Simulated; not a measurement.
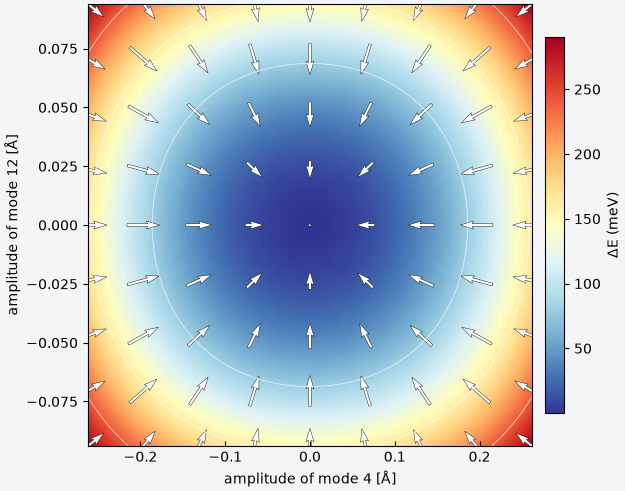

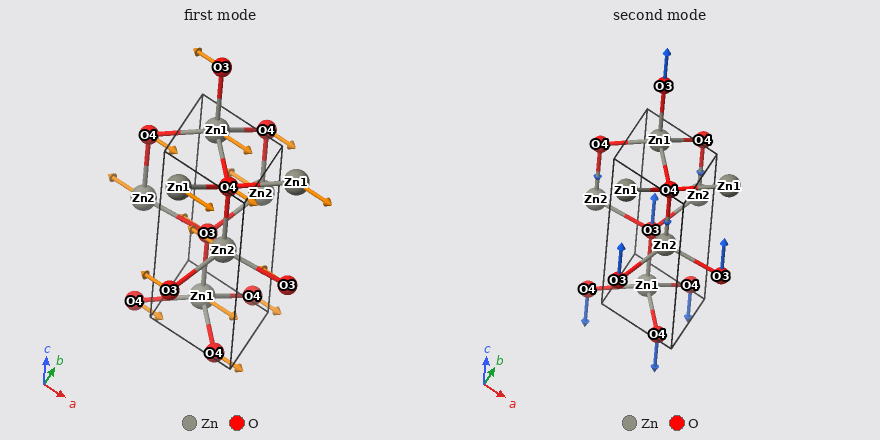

Energy landscape of ZnO (P6_3mc, No. 186; 4 atoms in the cell). The energy is mapped over two normal modes frozen in (zone-centre modes of the 4-atom cell of this scan). The first coordinate is: amplitude of mode 4 (88 cm⁻¹), largest displacement; the second: amplitude of mode 12 (531 cm⁻¹), largest displacement. Nothing is relaxed (the cell and all other modes fixed). The grid has 9 × 9 points; 25 points were computed and 56 follow by symmetry. Points are written as (first, second). Energies are in meV per cell, from the lowest grid point. All numbers below come from an electronic-structure code, DFT PBEsol, scalar-relativistic, plane waves, PAW. Settings: cutoff 520 eV, k-mesh 9×9×6 in the order of the run's cell vectors, gaussian smearing 0.05 eV, no spin polarisation.

Drawn: a smooth colour map with a few white contour lines, arrows along the force (downhill), their lengths compressed. Between grid points the surface is interpolated. The second picture is the structure at the lowest point

Where are the wells?

The lowest grid point is at (0.000 Å, 0.000 Å). It is the only kind of minimum in the scanned range. The highest grid point, (−0.262 Å, −0.094 Å), lies 290 meV above the lowest. The gap on the k-mesh is 0.7 eV at the lowest point and runs from 0.6 to 0.7 eV over the map.

Time for the 25 points that were run: 6.6 min on 1 thread of Intel(R) Xeon(R) 6975P-C (Granite Rapids), on a shared host.

PAW datasets: the set soft_1.
